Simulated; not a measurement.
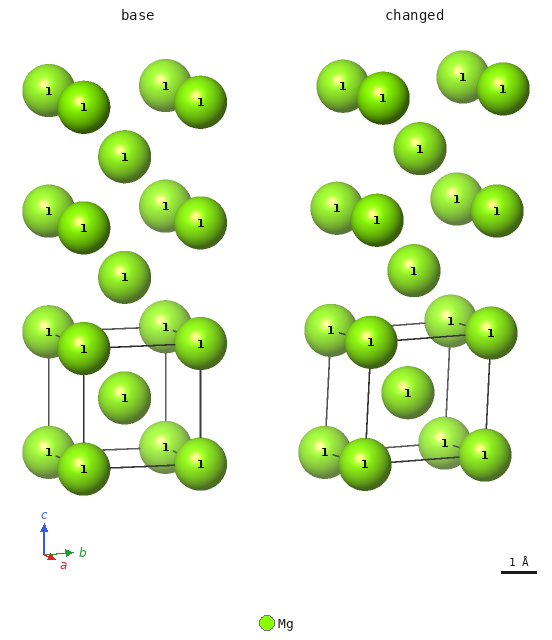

Left: a symmetric starting cell of Mg. Right: the same structure after one change, at the same scale. Style: spheres-only. Shown: the conventional cell (2 times the calculation's cell), repeated 1 × 1 × 3 with one cell outlined, slightly off an axis. Lengths and directions refer to the drawn axes.

The calculation used DFT PBE, scalar-relativistic, plane waves, PAW. (plane-wave cutoff 420 eV; k-point mesh 15 × 15 × 15; occupations gaussian; smearing width 0.1 eV; no spin polarisation)

Q: What was changed?

A: The cell is strained by +9.6 % along [1 1 1] and −2.4 % across it (volume +4.4 %), the atoms keeping their fractional coordinates. No relaxation follows. The starting cell wasn't computed here and needn't be at equilibrium, so the pressure needn't be due to the change alone.

Q: And its effect?

A: Among the bonded contacts that change: Mg–Mg 3.071 → 3.040 to 3.365 Å. The space group (tolerance 0.01 Å) goes from Im-3m (No. 229) to R-3m (No. 166). The pressure is 0.1 GPa (not all of it need come from the change, since the unchanged cell can be under pressure at this level too). The principal stresses (compression positive) are −3.2 GPa along [1 1 1] and 1.7 GPa across it. All forces vanish by symmetry.

Cost: the PBE single point behind this took 4.3 s of wall time on one thread (processor not recorded). Launch command: `dft run input.yaml --threads 1 --pin off --max-ram 1331MiB --backend cpu --events-out ev --progress --plain --runs-dir out`. The program was a development build.
